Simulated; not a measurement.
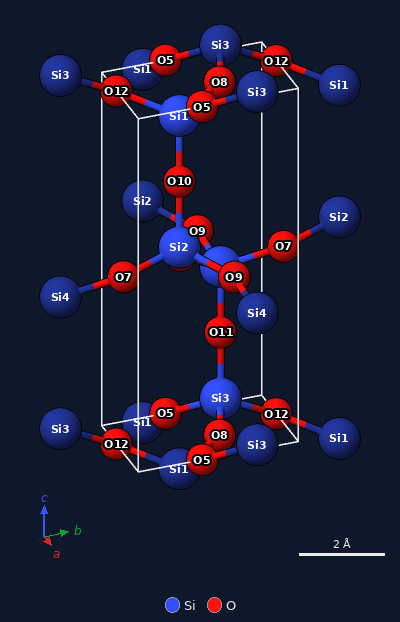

Figure 1. The input geometry of run A (ball-and-stick view of the cell of the calculation, seen slightly off an axis; neighbours outside the cell are drawn fainter; atoms are numbered from 1 in the order of the input). An atom can appear more than once, as a periodic image. Near neighbours in the periodic cell (some may lie outside the picture): Si has 4 O at 1.60 to 1.61 Å; O has 2 Si at 1.60 to 1.61 Å.

# SiO2: a changed input and its effect

System: SiO2 (P6₃22, 12 atoms in the cell, total charge +1).
Method of run A: DFT, r2SCAN, plane waves, PAW, no spin polarisation.

The structure derives from a Materials Project entry. Text and figures count atoms from 1; the logs count them from 0 in places.

**Input file, run A**
```yaml
crystal:
  lattice:
    - [4.9605343023, 0.0, 0.0]
    - [-2.4802671512, 4.2959487222, 0.0]
    - [0.0, 0.0, 8.5928764004]
  atoms:
    - { symbol: Si, position: [0.6666666667, 0.3333333333, 0.9364191362] }
    - { symbol: Si, position: [0.6666666667, 0.3333333333, 0.5635808638] }
    - { symbol: Si, position: [0.3333333333, 0.6666666667, 0.0635808638] }
    - { symbol: Si, position: [0.3333333333, 0.6666666667, 0.4364191362] }
    - { symbol: O, position: [0.0, 0.4001580419, 0.0] }
    - { symbol: O, position: [0.4001580419, 0.4001580419, 0.5] }
    - { symbol: O, position: [0.5998419581, 0.0, 0.5] }
    - { symbol: O, position: [0.5998419581, 0.5998419581, 0.0] }
    - { symbol: O, position: [0.0, 0.5998419581, 0.5] }
    - { symbol: O, position: [0.6666666667, 0.3333333333, 0.75] }
    - { symbol: O, position: [0.3333333333, 0.6666666667, 0.25] }
    - { symbol: O, position: [0.4001580419, 0.0, 0.0] }
basis:
  ecutwfc: 500
  precision: f64
kpoints:
  mp_grid: { grid: [6, 6, 4] }
hamiltonian:
  xc: r2scan
scf:
  occupations: { method: gaussian, width: 0.02 }
  convergence: { dr2_threshold: 1.0e-06 }
  eigensolver: { kind: davidson }
output:
  forces: true
  eigenvalues: true
  stress: true
total_charge: 1
```

Launched with:
```bash
dft run input.yaml --threads 2 --pin off --max-ram 5120MiB --backend cpu --events-out ev --progress --plain --runs-dir out
```

Hardware: 2 threads of Arm Neoverse V2, 24 GiB of memory available, shared host.

**Output, shortened to warnings, some set-up lines, iterations and results (run A)**
```
Warning: scf.convergence.dr2_threshold = 1e-6 eV is looser than this run's default, which is 1e-7 eV or tighter. The error in the forces grows as the threshold's square root, so leave the key out unless less accurate forces are enough
Warning: output.stress: scf.convergence.dr2_threshold = 1e-6 eV is looser than the 1.2e-9 eV advised for a printed stress (1e-10 eV for each atom of the cell: 12). What an SCF threshold leaves in a stress goes as its square root, and in the free energy as the threshold itself, and one threshold admits the most on a small cell: of the crystals measured, under no hybrid functional and no lock of …
Basis set: ecut = 500 eV, 4681 PW (Γ), exchange–correlation on 160×160×256 points (64 copies of the dense FFT grid, shifted against one another)
Symmetry: 12 space group operations
k-points: 21 of 144 (time reversal used)
Initial density: superposition of atomic densities (neutral atoms scaled as one to the charged cell's electrons: chi_scale 0, normalization atom), corrected by the library's trained network
[...]
SCF iter   1: F=—  HF=-7120.395731 eV  |F-HF|=—  |Δ(HF+E_count)|=         —  Δρ=2.77e-2  dr2=1.09e0  dr2_τ=1.19e0  ethr=1.77e-3  ⟨swp⟩=10.5  Hψ=5292  notcnv=0
SCF iter   2: F=—  HF=-7120.255009 eV  |F-HF|=—  |Δ(HF+E_count)|=   1.41e-1  Δρ=1.17e-2  dr2=7.13e-2  dr2_τ=5.73e-2  ethr=1.10e-4  ⟨swp⟩=5.5  Hψ=4866  notcnv=0  defer=27
SCF iter   3: F=—  HF=-7120.380758 eV  |F-HF|=—  |Δ(HF+E_count)|=   1.26e-1  Δρ=4.11e-3  dr2=2.45e-2  dr2_τ=1.04e-3  ethr=1.10e-4  ⟨swp⟩=5.5  Hψ=3070  notcnv=0  defer=14
SCF iter   4: F=—  HF=-7120.383451 eV  |F-HF|=—  |Δ(HF+E_count)|=   2.69e-3  Δρ=2.00e-3  dr2=8.51e-3  dr2_τ=2.55e-4  ethr=3.89e-5  ⟨swp⟩=4.3  Hψ=2182  notcnv=0  defer=2
SCF iter   5: F=—  HF=-7120.382856 eV  |F-HF|=—  |Δ(HF+E_count)|=   5.96e-4  Δρ=1.27e-3  dr2=3.38e-3  dr2_τ=5.09e-5  ethr=1.35e-5  ⟨swp⟩=4.5  Hψ=2156  notcnv=0  defer=13
SCF iter   6: F=—  HF=-7120.382296 eV  |F-HF|=—  |Δ(HF+E_count)|=   5.60e-4  Δρ=6.49e-4  dr2=8.91e-4  dr2_τ=3.06e-5  ethr=5.36e-6  ⟨swp⟩=2.7  Hψ=1840  notcnv=0  defer=1
SCF iter   7: F=—  HF=-7120.382158 eV  |F-HF|=—  |Δ(HF+E_count)|=   1.38e-4  Δρ=1.11e-4  dr2=1.68e-5  dr2_τ=1.27e-6  ethr=1.41e-6  ⟨swp⟩=3.4  Hψ=1970  notcnv=0  defer=5
SCF iter   8: F=-7120.382163 eV  HF=-7120.382163 eV  |F-HF|=2.60e-7  |Δ(HF+E_count)|=   4.77e-6  Δρ=2.15e-5  dr2=5.92e-7  dr2_τ=8.15e-8  ethr=2.66e-8  ⟨swp⟩=3.9  Hψ=2234  …
SCF 1 converged in 8 iterations: F = -7120.382163 eV  dr2 = 5.92e-7
  Residual-converged pass: ⟨swp⟩=4.0  Hψ=2341  notcnv=0  max |occ|·‖R‖ = 2.1e-5 eV (tolerance 2.1e-5 eV)  dr2=6.88e-7  dr2_τ=9.47e-8  dr2_onsite=2.72e-8  max |Δocc| = 2.3e-8
SCF converged after 8 iterations
Free energy (F): -7120.382163 eV
Harris-Foulkes:  -7120.382163 eV  (|F-HF|=2.60e-7)
Internal energy: -7120.380235 eV  (E = F + TS)
E sigma→0 (E₀):  -7120.381199 eV
Entropy (-TS):   -0.001928 eV (-0.161 meV/atom)
Fermi energy:    -0.098303 eV
--- Per-component energies (eV) ---
  E_band       = -456.957793
  E_kinetic    = 1604.865355
  E_local      = -4799.343306  (includes V_loc(G=0)·N_el)
  E_nonlocal   = 470.797460
  E_hartree    = 1780.290535
  E_xc         = -789.136637
  E_vxc        = -1044.248054  (∫ρ·V_xc dr)
  E_paw        = -3365.876262  (= ΣΔE_a)
  E_vpaw       = -316.076656  (= ΣTr[D̂ρ^β])
  E_aug_tail   = 0.008341  (compensation charges beyond the density's cutoff)
  E_vtau       = 66.448462  (kinetic-family band-sum trace: ∫τ·v_τ [+ j·A + Jᵃ·Aᵃ] dr)
  E_ewald      = -2021.424461
  E_core_change = -0.561259  (= ΣΔE_core)
  E_smearing   = -0.001928  (= −TS)
  E_closure    = 0.000000  (closes the sum)
  E_deformation_potential = 9.824221  (in the stress; not in F)
  Σ components = -7120.382163   (vs F -7120.382163, Δ=0.00e0)
--- Forces (eV/Å), atoms counted from 1 ---
  atom   1  Si     0.00000000     0.00000000     0.18873521
  atom   2  Si     0.00000000     0.00000000    -0.18873521
  atom   3  Si    -0.00000000    -0.00000000    -0.18873521
  atom   4  Si    -0.00000000    -0.00000000     0.18873521
  atom   5  O      0.00706998    -0.01224556     0.00000000
  atom   6  O     -0.00706998    -0.01224556    -0.00000000
  atom   7  O      0.01413995     0.00000000     0.00000000
  atom   8  O      0.00706998     0.01224556    -0.00000000
  atom   9  O     -0.00706998     0.01224556     0.00000000
  atom  10  O      0.00000000     0.00000000    -0.00000000
  atom  11  O     -0.00000000    -0.00000000    -0.00000000
  atom  12  O     -0.01413995    -0.00000000     0.00000000
  max |Σ_I F_I| component: 4.87e-17 eV/Å
--- Stress (GPa, compression-positive) ---
        2.912638       0.000000       0.000000
        0.000000       2.912638       0.000000
        0.000000       0.000000       2.042475
  P = ⅓ Tr σ = 2.6226 GPa (26.226 kbar)
```

The input of run B differs as follows (lines with − go, lines with + come):
```diff
-  precision: f64
+  band_path: { path: [VBM, CBM], npoints: 2 }
-  convergence: { dr2_threshold: 1.0e-06 }
-  eigensolver: { kind: davidson }
-total_charge: 1
+checkpoint:
+  read: start.run
+  write: ck
+  compress: false
+  write_wavefunctions: false
+  write_every: 100000
```

How does run B compare with run A?

The total energies belong to different systems, so their difference says nothing on which is more stable or more accurate. A gap of 6.22 eV opens on the mesh, where run A has none. The pressure goes from 2.62 to 0.65 GPa. The largest force goes from 0.189 to 0.001 eV/Å. A charged cell is computed with a uniform neutralising background, so its energy and pressure depend on the cell and aren't those of a real crystal. On the same kind of shared host run B took about 1.7 times as long.

**Output, shortened to warnings, some set-up lines, iterations and results (run B)**
```
Basis set: ecut = 500 eV, 4681 PW (Γ), exchange–correlation on 160×160×256 points (64 copies of the dense FFT grid, shifted against one another)
Symmetry: 12 space group operations
k-points: 21 of 144 (time reversal used)
Initial density: read from a saved state, or passed on in memory by an earlier SCF of this step, an earlier step, the calling program or the single point that the run made first
[...]
SCF iter   1: F=—  HF=-7120.216339 eV  |F-HF|=—  |Δ(HF+E_count)|=         —  Δρ=1.24e-6  dr2=1.50e-9  dr2_τ=2.99e-10  ethr=2.29e-7  ⟨swp⟩=4.4  Hψ=7760  notcnv=0
SCF iter   2: F=—  HF=-7120.216537 eV  |F-HF|=—  |Δ(HF+E_count)|=   1.98e-4  Δρ=1.06e-6  dr2=1.24e-9  dr2_τ=4.01e-10  ethr=2.35e-12  ⟨swp⟩=8.7  Hψ=4274  notcnv=0
SCF iter   3: F=-7120.216537 eV  HF=-7120.216537 eV  |F-HF|=2.15e-10  |Δ(HF+E_count)|=  2.80e-10  Δρ=5.45e-7  dr2=3.06e-10  dr2_τ=6.34e-11  ethr=1.94e-12  ⟨swp⟩=1.0  Hψ=2539  …
SCF 1 converged in 3 iterations: F = -7120.216537 eV  dr2 = 3.06e-10
NSCF: frozen V_eff on 28 k-points
NSCF: frozen V_eff on 28 k-points
NSCF: frozen V_eff on 28 k-points
NSCF: frozen V_eff on 21 k-points
NSCF: frozen V_eff on 4 k-points
NSCF: frozen V_eff on 8 k-points
NSCF: frozen V_eff on 4 k-points
NSCF: frozen V_eff on 8 k-points
NSCF: frozen V_eff on 5 k-points
NSCF: frozen V_eff on 3 k-points
SCF converged after 3 iterations
Free energy (F): -7120.216537 eV
Harris-Foulkes:  -7120.216537 eV  (|F-HF|=2.15e-10)
Internal energy: -7120.216537 eV  (E = F + TS)
E sigma→0 (E₀):  -7120.216537 eV
Fermi energy:    3.594072 eV
--- Per-component energies (eV) ---
  E_band       = -434.214448
  E_kinetic    = 1622.073754
  E_local      = -4831.431058  (includes V_loc(G=0)·N_el)
  E_nonlocal   = 472.320305
  E_hartree    = 1807.166100
  E_xc         = -800.234723
  E_vxc        = -1059.571058  (∫ρ·V_xc dr)
  E_paw        = -3368.133624  (= ΣΔE_a)
  E_vpaw       = -318.880282  (= ΣTr[D̂ρ^β])
  E_aug_tail   = 0.008429  (compensation charges beyond the density's cutoff)
  E_vtau       = 66.934273  (kinetic-family band-sum trace: ∫τ·v_τ [+ j·A + Jᵃ·Aᵃ] dr)
  E_ewald      = -2021.424461
  E_core_change = -0.561259  (= ΣΔE_core)
  E_smearing   = -0.000000  (= −TS)
  E_closure    = 0.000000  (closes the sum)
  Σ components = -7120.216537   (vs F -7120.216537, Δ=0.00e0)
--- Forces (eV/Å), atoms counted from 1 ---
  atom   1  Si     0.00000000     0.00000000     0.00112019
  atom   2  Si     0.00000000     0.00000000    -0.00112019
  atom   3  Si    -0.00000000    -0.00000000    -0.00112019
  atom   4  Si    -0.00000000    -0.00000000     0.00112019
  atom   5  O     -0.00017259     0.00029894     0.00000000
  atom   6  O      0.00017259     0.00029894    -0.00000000
  atom   7  O     -0.00034518    -0.00000000     0.00000000
  atom   8  O     -0.00017259    -0.00029894    -0.00000000
  atom   9  O      0.00017259    -0.00029894     0.00000000
  atom  10  O      0.00000000     0.00000000     0.00000000
  atom  11  O     -0.00000000    -0.00000000     0.00000000
  atom  12  O      0.00034518     0.00000000    -0.00000000
  max |Σ_I F_I| component: 1.04e-17 eV/Å
--- Stress (GPa, compression-positive) ---
        0.978895      -0.000000      -0.000000
        0.000000       0.978895      -0.000000
       -0.000000       0.000000       0.006162
  P = ⅓ Tr σ = 0.6547 GPa (6.547 kbar)
```

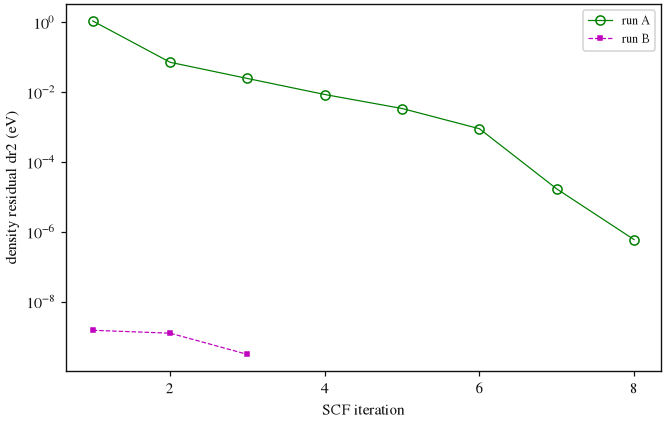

Figure 2. Convergence of the two runs: density residual dr2 against the SCF iteration. Run A takes 8 iterations in all, and run B takes 3.

**The two runs side by side**

| quantity | run A | run B |
| --- | --- | --- |
| outcome | converged | converged |
| free energy per atom (eV) | −593.3652 | −593.3514 |
| gap on the mesh (eV) | 0.00 | 6.22 |
| pressure (GPa) | 2.62 | 0.65 |
| largest force (eV/Å) | 0.189 | 0.001 |
| irreducible k-points | 21 | 21 |
| plane waves at Γ | 4681 | 4681 |
| wall time (shared host) | 27 s | 45 s |

For run A: Warnings: the SCF threshold is loose for the printed forces; the SCF threshold is looser than advised for the printed stress. The cell is charged and computed with a neutralising background, so its energy and pressure depend on the cell and aren't those of a real crystal. The cell holds an odd number of electrons but the run has no spin polarisation.
